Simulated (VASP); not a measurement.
System: Te2Pd.

```yaml
crystal:
  lattice:
    - [0.00000, -6.97670, 0.00000]
    - [-4.06828, 0.00000, 0.00000]
    - [0.00000, 0.00000, -5.11800]
  atoms:
    - { symbol: Te, position: [0.66667, 0.00000, 0.75000] }
    - { symbol: Te, position: [0.16667, 0.50000, 0.75000] }
    - { symbol: Te, position: [0.83333, 0.50000, 0.25000] }
    - { symbol: Te, position: [0.33333, 0.00000, 0.25000] }
    - { symbol: Pd, position: [0.50000, 0.50000, 0.00000] }
    - { symbol: Pd, position: [0.00000, 0.00000, 0.00000] }
```

Space group C2/m; changed on purpose from its base cell (strain = 0.01); not relaxed (largest force 0.9 eV/Å); computed pressure about 6 GPa in this cell.

The calculation used Kohn-Sham DFT of a periodic cell, PBE, VASP PAW PBE potentials, recommended (VASP).

**What can the converged valence pseudo-density and electron localisation function tell about the bonding?**

Te–Pd (2.65 Å): the density is about 0.44 e/Å³ at the midpoint; the ELF is about 0.55 at the midpoint.

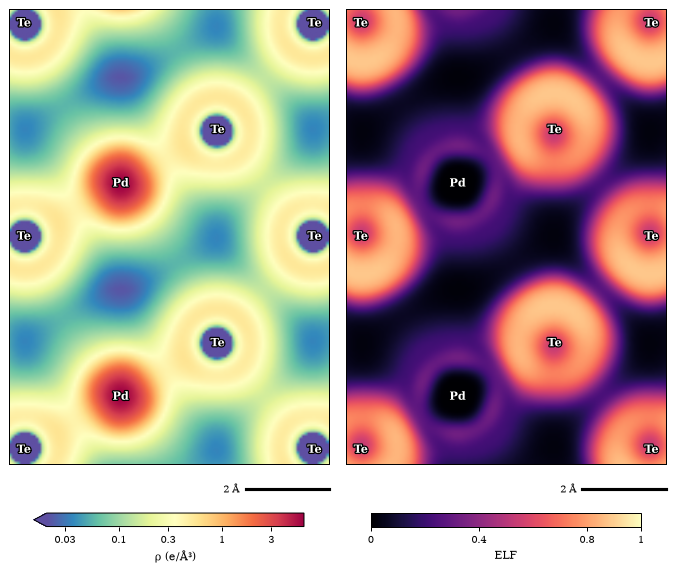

Computed valence pseudo-density and electron localisation function on the (010) plane of the conventional cell, in this order. 

In a PAW calculation such maps are meaningful between the atoms, not at the nuclei.

Time and hardware: the PBE single point behind this (3 atoms in its input) needed 2 min on one MPI rank of Intel Xeon Platinum 8259CL (Skylake/Cascade Lake). Command: `mpirun -np 1 vasp_std > vasp.out`. The host was shared with other jobs.
